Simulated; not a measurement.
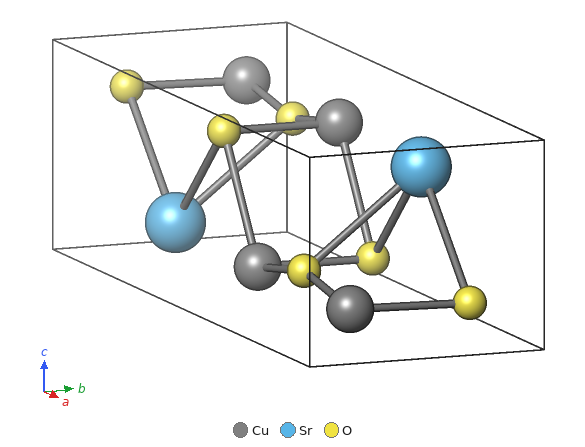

The crystal in a ball-and-stick representation, seen slightly off an axis. The frame is the simulation cell; atoms at its boundary are shown with their periodic copies.

All computed values are from the program, DFT, PAW plane waves, r2SCAN. Settings: a 500 eV plane-wave basis, Brillouin-zone sampling on a 2×6×7 mesh, Fermi-Dirac smearing of 0.029 eV, no spin polarisation.

Q: How are the electrons shared out in a Bader analysis?

A: Sr +1.57 e; Cu +1.04 e; O -1.29 to -1.18 e.

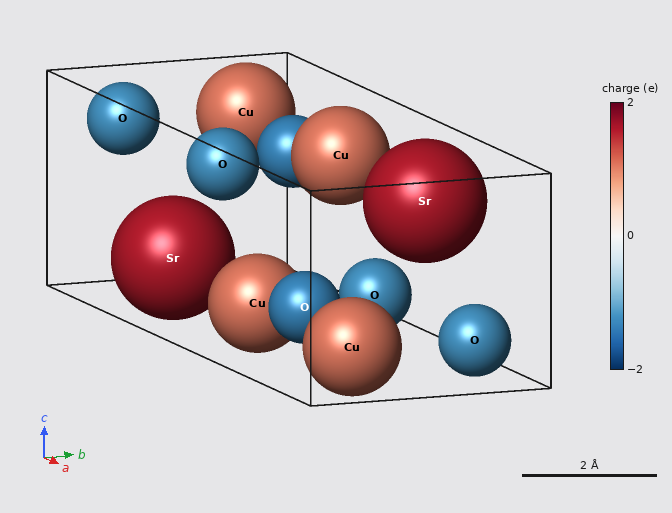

The atoms coloured by those charges.

Provenance: a structure as deposited in the Crystallography Open Database, scaled to 100.6 % of the listed volume. The atoms were relaxed in a fixed cell with DFT, PAW plane waves, r2SCAN.

At this level of theory the cell isn't at rest (compressed, at 7 GPa), so its distances can differ from those at equilibrium, the more so the softer the solid.

Cost: the run behind this (12 atoms in its input) took 6.7 min of wall time on 2 threads (processor not recorded). Launch command: `dft run input.yaml --threads 2 --pin off --max-ram 3584MiB --backend cpu --events-out ev --progress --plain --runs-dir out`. The program was a development build.
